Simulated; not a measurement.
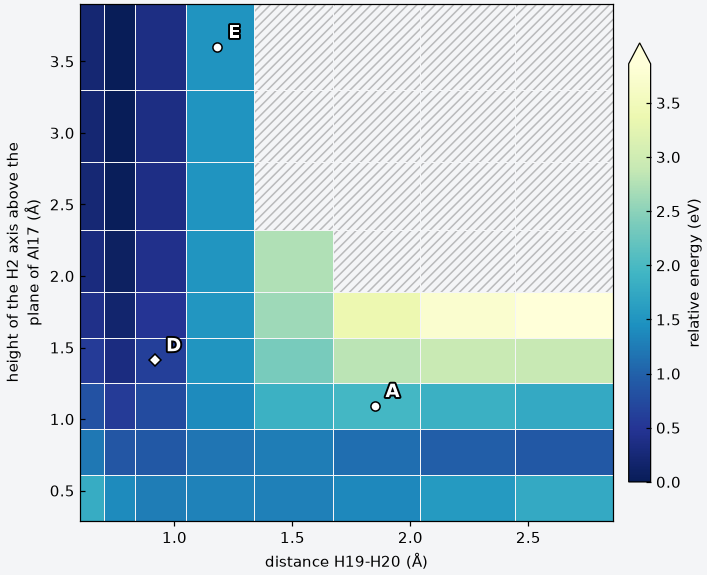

H₂ on an Al(101) slab cut from the P6_3/mmc phase, its upper half relaxed before the scan (18 atoms of substrate and one adsorbate in a 2 × 1 cell). H2 lies flat over one site of a rigid substrate while its bond length and height are varied; it sits over a bridge site, heights counted from the top plane, its axis along the first surface vector. Coordinates scanned: (1) distance H19-H20; (2) height of the H2 axis above the plane of Al17. Grid: 8 × 9 points. At 15 points there is no value (left out: too close to the surface, or the stretched molecule far from it). Points are written as (first, second). Energies are in eV, from the lowest grid point. All numbers below come from an electronic-structure code, DFT PBE, scalar-relativistic, plane waves, PAW. Settings: cutoff 420 eV, k-mesh 5×3×1, gaussian smearing 0.1 eV, no spin polarisation.

In the figure: one coloured cell a grid point, one colour for all values above the top of the scale, hatched blanks where no value was computed, lettered points.

Q: Is E the lowest point of the computed grid?

A: No. E lies 1.49 eV above the lowest grid point, which is at (0.750 Å, 3.60 Å).

Q: Rank the lettered points by energy, lowest first.

A: D (0.61 eV), E (1.49 eV), A (1.95 eV).

PAW datasets: the set soft_1.

The run behind this (20 atoms in its input) took 30 min of wall time on one thread of Intel Xeon 6975P-C (Granite Rapids). Launch command: `dft run input.yaml --threads 1 --pin off --max-ram 3072MiB --backend cpu --events-out ev --progress --plain --runs-dir out`. The host was shared, and the program was a development build.
